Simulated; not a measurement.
# SiNi2 (Pnma): relaxation of the atoms with PBE

Aim: the relaxation of the atoms of SiNi2 with PBE.

Program: an electronic-structure code. These are calculated values, not measurements. Logs are shortened: lines on timing, memory, paths and dates and some standing lists are left out, and cuts for length are marked.

## 1. The cell of the first run

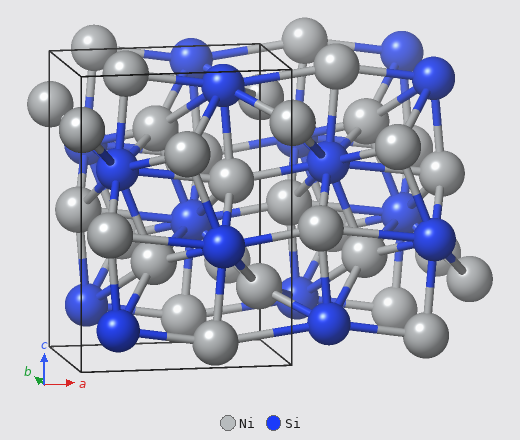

The structure, seen slightly off an axis (nickel light grey, silicon blue).

## 2. Relaxation of the atoms, PBE, collinear spin, ferromagnetic start (strained by +1 %)

Input file input.yaml:

```yaml
crystal:
  lattice:
    - [5.0399, 0.0, 0.0]
    - [0.0, 3.72, 0.0]
    - [0.0, 0.0, 7.03]
  atoms:
    - { symbol: Ni, position: [0.325, 0.75, 0.937], spin: 1.0 }
    - { symbol: Ni, position: [0.675, 0.25, 0.063], spin: 1.0 }
    - { symbol: Ni, position: [0.175, 0.25, 0.437], spin: 1.0 }
    - { symbol: Ni, position: [0.825, 0.75, 0.563], spin: 1.0 }
    - { symbol: Ni, position: [0.458, 0.75, 0.297], spin: 1.0 }
    - { symbol: Ni, position: [0.542, 0.25, 0.703], spin: 1.0 }
    - { symbol: Ni, position: [0.042, 0.25, 0.797], spin: 1.0 }
    - { symbol: Ni, position: [0.958, 0.75, 0.203], spin: 1.0 }
    - { symbol: Si, position: [0.786, 0.75, 0.886] }
    - { symbol: Si, position: [0.214, 0.25, 0.114] }
    - { symbol: Si, position: [0.714, 0.25, 0.386] }
    - { symbol: Si, position: [0.286, 0.75, 0.614] }
hamiltonian:
  xc: pbe
  pseudopotentials: { kind: paw }
magnetization:
  spin_polarized: true
kpoints:
  mp_grid: { grid: [5, 5, 3] }
scf:
  occupations: { method: fermi_dirac, width: 0.05 }
output:
  forces: true
  stress: true
  eigenvalues: true
relax:
  f_tol: 0.01
  max_steps: 40
```

Potentials or basis: built-in PAW.

Run with:

```sh
dft run input.yaml --threads 4 --pin off --max-ram 11264MiB --backend cpu --events-out ev --progress --plain --runs-dir out
```

Log:

```text
Warning: output.stress: scf.convergence.dr2_threshold = 1e-7 eV (the SCF's general default) is looser than the 1.2e-9 eV advised for a printed stress (1e-10 eV for each atom of the cell: 12). What an SCF threshold leaves in a stress goes as its square root, and in the free energy as the threshold itself, and one threshold admits the most on a small cell: of the crystals measured, under no hybrid functional and no lock of the moments, on runs that ended without the residual-converged pass, on stresses that held no estimate of that error, the worst erred by over 100 MPa in a component at 1e-7 eV an atom and by under 5 at 1e-10. Every solve of this run answers to scf.convergence.dr2_threshold, and the tensor of one is reported: a single SCF on the reported geometry and on this run's grids (its basis.xc_grid and basis.ecutrho_ratio typed), with scf.convergence.dr2_threshold at 1.2e-9 eV or tighter, prints it and tightens no other solve. Else set scf.convergence.dr2_threshold to 1.2e-9 eV or tighter. The threshold is an SCF's pass mark: one that does not reach it within its budget of iterations ends unconverged, or closes short of it on a stop that the run arms, and scf.convergence.dr2_threshold's page says what that costs each kind of run
Warning: RAYON_NUM_THREADS=4 ignored (pool sized by the plan → 4); use --threads N
Engine: dft, aarch64-unknown-linux-gnu
Pseudopotentials: kind: paw
Pseudopotential: Ni, paw, valence charge 18, recommended cutoff 420 eV (normal), Ni.paw
Pseudopotential: Si, paw, valence charge 4, recommended cutoff 420 eV (normal), Si.paw
Functional definition: PBE
  parameter kappa = 0.804
  parameter beta = 0.06672455060314922
  exchange = pbe_x(kappa = kappa, mu = beta*pi^2/3)
  correlation = pbe_c(beta = beta)
Crystal: 12 atoms, lattice volume = 131.801 Å³
Basis set: ecut = 420 eV, 2587 PW (Γ), exchange–correlation on 72×50×96 points (8 copies of the dense FFT grid, shifted against one another)
Bands: 101, of which v1, the nominal top of the filled ones, is band 80 counted from 1 (79 counted from 0)
Symmetry: 8 space group operations
Space group: Pnma (ITA 62), of the structure as read, at distance tolerance 5.1e-5 Å
Magnetic group: BNS 62.441 (UNI 539), of the structure as read, at distance tolerance 5.1e-5 Å
k-points: 18 of 75
Non-local potential: Ni, projectors of the file, l = 0: 3, l = 1: 2, l = 2: 3, l = 3: 1
Non-local potential: Si, projectors of the file, l = 0: 2, l = 1: 2, l = 2: 2
PAW form: soft (Blöchl's): semilocal exchange-correlation on the pseudo side does not see the compensation charge
PAW one-centre angular grid: Ni, 590 points (default); XC on 64 Gauss nodes
PAW one-centre angular grid: Si, 110 points (default); XC on 64 Gauss nodes
Initial density: superposition of atomic densities (chi_scale 0.1, normalization cell)
Starting moments: Σ|m| = 8 μB on 8 of 12 sites
Initial wavefunctions: pseudopotential atomic-orbital guess
Functional: x = pbe(κ = 0.804, μ = 0.2195149727645171), c = pbe(β = 0.06672455060314922)
iter 1 solved again at ethr=2.90e-3 eV; its pass at ethr=3.10e-3 eV (dr2=4.64e0 eV) is discarded
SCF iter   1: F=—  HF=-49254.644697 eV  |F-HF|=—  |Δ(HF+E_count)|=         —  Δρ=6.69e-2 (↑6.69e-2 ↓2.60e-2)  dr2=4.70e0  dr2_m=1.43e0  M=4.368 μB ∫|m|=5.534 μB  β_m=0.30  ethr=2.90e-3  ⟨swp⟩=1.4  Hψ=17162  notcnv=0
Mixer restart at iter 1: flushing history
preconditioner: auto → Kerker (q_TF=auto, 2.818 Å⁻¹)  [metal: Δε(μ)=0.015 eV  Ē_g=7.882 eV  σ=0.050 eV  W_gap=0.07  n_scr=52 (ndim 8)  ℏωp=31.7 eV  f_vac=0.000  D(μ)=10.44/eV (n_scr^D=118)]
spin=Collinear: Kerker preconditioning applied to the charge; magnetization (m = ρ↑ − ρ↓) channel mixes plain (no charge-response kernel on spin).
[... 72 lines left out ...]
  E_hartree    = 13581.212313
  E_xc         = -911.510558
  E_vxc        = -1078.745193  (∫ρ·V_xc dr)
  E_paw        = -15106.401177  (= ΣΔE_a)
  E_vpaw       = -4245.409241  (= ΣTr[D̂ρ^β])
  E_aug_tail   = 0.004285  (compensation charges beyond the density's cutoff)
  E_ewald      = -22678.865001
  E_smearing   = -0.059261  (= −TS)
  E_closure    = -0.000000  (closes the sum)
  Σ components = -49267.547992   (vs F -49267.547992, Δ=0.00e0)
--- Forces (eV/Å), atoms counted from 1 ---
  atom   1  Ni     0.00582799     0.00000000    -0.00498842
  atom   2  Ni    -0.00582799     0.00000000     0.00498842
  atom   3  Ni    -0.00582799     0.00000000    -0.00498842
  atom   4  Ni     0.00582799     0.00000000     0.00498842
  atom   5  Ni     0.00393635    -0.00000000     0.00912315
  atom   6  Ni    -0.00393635    -0.00000000    -0.00912315
  atom   7  Ni    -0.00393635     0.00000000     0.00912315
  atom   8  Ni     0.00393635    -0.00000000    -0.00912315
  atom   9  Si    -0.00815326    -0.00000000     0.00190136
  atom  10  Si     0.00815326    -0.00000000    -0.00190136
  atom  11  Si     0.00815326     0.00000000     0.00190136
  atom  12  Si    -0.00815326    -0.00000000    -0.00190136
  max |Σ_I F_I| component: 8.67e-18 eV/Å
--- Stress (GPa, compression-positive) ---
       -0.018537       0.000000       0.000000
        0.000000       1.862533       0.000000
        0.000000       0.000000       2.284968
  P = ⅓ Tr σ = 1.3763 GPa (13.763 kbar)
--- Band table (eV; the first three rows and the last of 36) ---
  k-point 0 ↑: bands = ["-86.4642", "-86.4637", "-86.4593", "-86.4593", "-86.3221", "-86.3217", "-86.3159", "-86.3158", "-46.9413", "-46.9387", "-46.9373", "-46.9327", "-46.8973", "-46.8869", "-46.8713", "-46.8628", "-46.8331", "-46.8303", "-46.8061", "-46.8039", "-46.7932", "-46.7922", "-46.7907", "-46.7897", "-46.7520", "-46.7475", "-46.7081", "-46.7075", "-46.6785", "-46.6712", "-46.6505", "-46.6490", "4.4585", "7.0544", "7.1092", "8.8323", "10.4260", "10.9041", "11.6884", "12.0731", "12.3651", "12.4208", "12.6973", "12.7381", "12.9415", "13.0118", "13.1587", "13.3316", "13.6593", "13.7329", "13.8045", "13.8861", "13.9658", "13.9740", "14.3797", "14.5005", "14.5357", "14.6423", "14.7306", "14.8559", "14.9552", "15.0036", "15.1737", "15.1819", "15.2193", "15.2434", "15.2542", "15.3428", "15.4852", "15.4941", "15.5125", "15.7180", "15.7687", "15.8271", "15.9164", "16.0121", "16.1508", "16.1747", "16.4958", "16.8551", "17.7418", "17.9524", "19.0416", "19.4230", "19.6246", "20.0468", "20.6923", "20.7118", "21.2708", "21.6187", "22.1888", "22.3938", "23.2075", "23.3260", "23.5168", "24.7344", "24.9322", "24.9589", "25.4759", "25.9626", "26.1595"]
  k-point 1 ↑: bands = ["-86.4640", "-86.4638", "-86.4593", "-86.4593", "-86.3220", "-86.3218", "-86.3159", "-86.3158", "-46.9411", "-46.9401", "-46.9354", "-46.9334", "-46.8953", "-46.8903", "-46.8683", "-46.8643", "-46.8325", "-46.8311", "-46.8054", "-46.8043", "-46.7930", "-46.7925", "-46.7904", "-46.7899", "-46.7509", "-46.7487", "-46.7080", "-46.7077", "-46.6766", "-46.6729", "-46.6502", "-46.6494", "4.7817", "5.7105", "8.3990", "8.8459", "10.5752", "11.1272", "11.1681", "11.8272", "12.2517", "12.4843", "12.6304", "12.7821", "13.0611", "13.0916", "13.1451", "13.4457", "13.5122", "13.5974", "13.6511", "13.7510", "14.0888", "14.2475", "14.3164", "14.3857", "14.4864", "14.5734", "14.8624", "14.8862", "14.9616", "14.9683", "15.1411", "15.1770", "15.2754", "15.3275", "15.4036", "15.4445", "15.4683", "15.5931", "15.5989", "15.7414", "15.8146", "15.8300", "15.9479", "16.1079", "16.1442", "16.2425", "16.7418", "16.7524", "16.9876", "18.0977", "18.2296", "18.4025", "20.2805", "20.3607", "21.0387", "21.2840", "21.3249", "21.6480", "22.1602", "23.3420", "23.3529", "23.5089", "23.8369", "24.1610", "24.5072", "24.6029", "25.4039", "25.4774", "25.5975"]
  k-point 2 ↑: bands = ["-86.4636", "-86.4632", "-86.4597", "-86.4597", "-86.3221", "-86.3218", "-86.3159", "-86.3158", "-46.9410", "-46.9386", "-46.9378", "-46.9336", "-46.8925", "-46.8879", "-46.8736", "-46.8693", "-46.8295", "-46.8291", "-46.8150", "-46.8148", "-46.7916", "-46.7885", "-46.7842", "-46.7831", "-46.7519", "-46.7477", "-46.7081", "-46.7076", "-46.6765", "-46.6711", "-46.6510", "-46.6496", "4.8743", "7.3583", "7.3613", "8.9137", "10.7632", "10.8432", "11.8739", "12.0007", "12.0339", "12.2036", "12.2206", "12.3166", "12.8332", "13.1840", "13.3557", "13.3632", "13.5238", "13.7478", "13.8559", "13.9480", "13.9608", "14.1411", "14.1790", "14.2001", "14.5964", "14.6227", "14.7193", "14.8272", "14.8823", "15.0216", "15.0345", "15.0753", "15.0773", "15.2573", "15.2920", "15.3463", "15.3785", "15.4850", "15.4853", "15.6144", "15.6414", "15.8853", "15.8940", "16.0642", "16.0844", "16.4577", "16.4916", "17.1373", "17.4513", "17.6344", "17.9782", "18.1531", "19.6060", "19.7104", "20.0235", "20.7982", "20.8422", "21.6709", "22.1833", "22.7947", "22.8871", "23.7379", "24.4613", "24.7705", "24.9440", "25.2004", "25.3510", "25.7441", "25.7466"]
  k-point 17 ↓: bands = ["-86.4622", "-86.4622", "-86.4608", "-86.4608", "-86.3199", "-86.3199", "-86.3180", "-86.3180", "-46.9395", "-46.9392", "-46.9368", "-46.9364", "-46.8853", "-46.8846", "-46.8796", "-46.8789", "-46.8271", "-46.8268", "-46.8250", "-46.8244", "-46.7851", "-46.7842", "-46.7805", "-46.7799", "-46.7336", "-46.7329", "-46.7203", "-46.7199", "-46.6676", "-46.6670", "-46.6612", "-46.6607", "7.0677", "7.5852", "7.9352", "8.2168", "9.9469", "10.2256", "10.5878", "10.8114", "11.9784", "12.4475", "12.6282", "12.9272", "13.0256", "13.0599", "13.2091", "13.3086", "13.6559", "13.7567", "13.8790", "13.9219", "14.0463", "14.1068", "14.1878", "14.2427", "14.3820", "14.4160", "14.5407", "14.6260", "14.8563", "14.9378", "14.9483", "15.0253", "15.1328", "15.1689", "15.2220", "15.2601", "15.3917", "15.4127", "15.4615", "15.4868", "15.5709", "15.6392", "15.7894", "15.8470", "16.2754", "16.3660", "16.4479", "16.5195", "17.0572", "17.2498", "17.5944", "18.1702", "19.5482", "19.9469", "20.1838", "20.8720", "21.0283", "21.5505", "22.3152", "22.6088", "23.7060", "23.9192", "24.5621", "24.8876", "25.4836", "26.0378", "26.1679", "26.5153", "27.0910"]
--- Relaxed structure (4 steps of the walk, 4 accepted, 0 SCFs on fresh bases) ---
  F+E_penalty+E_count = -49267.54799200 eV   max|allowed force component| = 9.123e-3 eV/Å
  atoms:
    - { symbol: Ni, position: [0.33041627261600887, 0.75, 0.9393831160305527] }
    - { symbol: Ni, position: [0.6695837273839913, 0.25, 0.06061688396944759] }
    - { symbol: Ni, position: [0.16958372738399122, 0.25, 0.43938311603055247] }
    - { symbol: Ni, position: [0.8304162726160087, 0.75, 0.5606168839694475] }
    - { symbol: Ni, position: [0.4603957018524621, 0.75, 0.2950564751386183] }
    - { symbol: Ni, position: [0.539604298147538, 0.25, 0.7049435248613818] }
    - { symbol: Ni, position: [0.03960429814753787, 0.25, 0.7950564751386184] }
    - { symbol: Ni, position: [0.9603957018524621, 0.75, 0.20494352486138176] }
    - { symbol: Si, position: [0.7859042161142412, 0.75, 0.8859631766745953] }
    - { symbol: Si, position: [0.2140957838857589, 0.25, 0.11403682332540464] }
    - { symbol: Si, position: [0.7140957838857589, 0.25, 0.38596317667459545] }
    - { symbol: Si, position: [0.2859042161142411, 0.75, 0.6140368233254048] }
```

Wall time 54 s (4 threads of Arm Neoverse V1, shared host); peak memory 0.84 GiB.

Results:

| Property | Result |
| --- | --- |
| Free energy | -49267.5480 eV |
| Energy gained by relaxing | 2.8 meV/atom |
| Ionic steps | 4 |
| Pressure after relaxing | 1.4 GPa |
| Largest force after relaxing | 0.010 eV/Å |
| Band gap on the k mesh | none (metal or under the smearing width) |
| Net moment | 0.00 μB per cell |
| Absolute moment | 0.00 μB per cell |

Forces in eV/Å, atoms in the order of the input:
```
Ni   0.006  0.000 -0.005
Ni  -0.006  0.000  0.005
Ni  -0.006  0.000 -0.005
Ni   0.006  0.000  0.005
Ni   0.004  0.000  0.009
Ni  -0.004  0.000 -0.009
Ni  -0.004  0.000  0.009
Ni   0.004  0.000 -0.009
Si  -0.008  0.000  0.002
Si   0.008  0.000 -0.002
Si   0.008  0.000  0.002
Si  -0.008  0.000 -0.002
```

Step by step:
```csv
step,energy change (eV),largest force (eV/Å)
1,0.0000,0.3866
2,-0.0203,0.2440
3,-0.0334,0.0099
4,-0.0334,0.0099
```

Final structure:
```
Ni Si
1.0
     5.03990    0.00000    0.00000
     0.00000    3.72000    0.00000
     0.00000    0.00000    7.03000
Ni Si
8 4
Direct
  0.33042 0.75000 0.93938
  0.66958 0.25000 0.06062
  0.16958 0.25000 0.43938
  0.83042 0.75000 0.56062
  0.46040 0.75000 0.29506
  0.53960 0.25000 0.70494
  0.03960 0.25000 0.79506
  0.96040 0.75000 0.20494
  0.78590 0.75000 0.88596
  0.21410 0.25000 0.11404
  0.71410 0.25000 0.38596
  0.28590 0.75000 0.61404
```

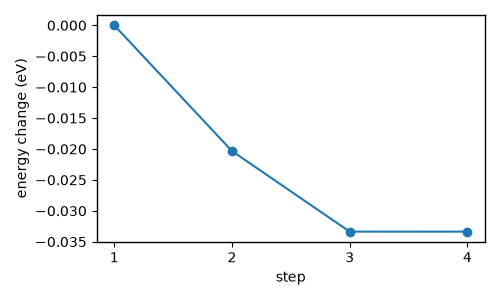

Energy along the run.

Caveat: the starting moments weren't kept; the thresholds are loose for stress.
